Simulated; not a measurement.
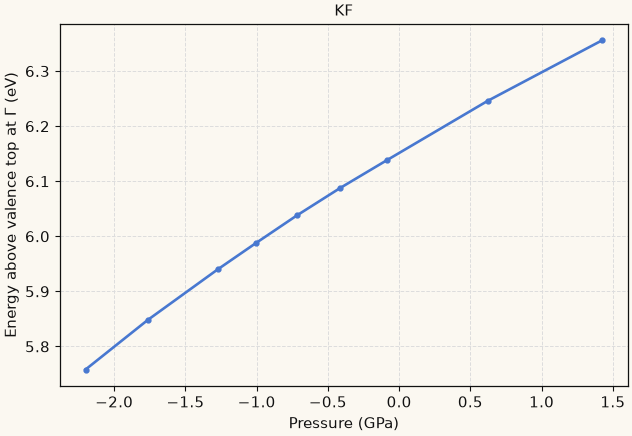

Lowest conduction level at Γ, counted from the valence-band top at Γ.

System: rocksalt KF, space group Fm-3m (No. 225), 2 atoms in the primitive cell. The cell is scaled uniformly. PBEsol, built-in PAW set, no spin polarisation, no spin-orbit coupling, 9×9×9 k mesh, 420 eV cutoff.

Question: How does this level move from −2.2 GPa to 1.4 GPa?

Answer: Γ rises by 0.60 eV.

Question: What is the pressure coefficient?

Answer: A straight line through the points has a slope of +164 at Γ (meV per GPa).

The values:
| pressure | Γ (eV) | volume (Å³/atom) |
| --- | --- | --- |
| −2.2 GPa | 5.76 | 20.26 |
| −1.8 GPa | 5.85 | 19.87 |
| −1.3 GPa | 5.94 | 19.49 |
| −1.0 GPa | 5.99 | 19.30 |
| −0.7 GPa | 6.04 | 19.11 |
| −0.4 GPa | 6.09 | 18.92 |
| −0.1 GPa | 6.14 | 18.73 |
| 0.6 GPa | 6.25 | 18.34 |
| 1.4 GPa | 6.36 | 17.96 |

The PAW data sets were made with another functional. LDA, GGA and most meta-GGA functionals understate gaps. A mesh with an odd division misses points of the zone boundary, where a smaller gap can lie.

Time and hardware: 9 timed runs behind this (inputs of 2 atoms) took 1.8 to 9.5 s of wall time each (median 2 s), on one thread of Arm Neoverse V2 or Intel Xeon Platinum 8375C (Ice Lake). The hosts were shared with other jobs. The program was a development build.
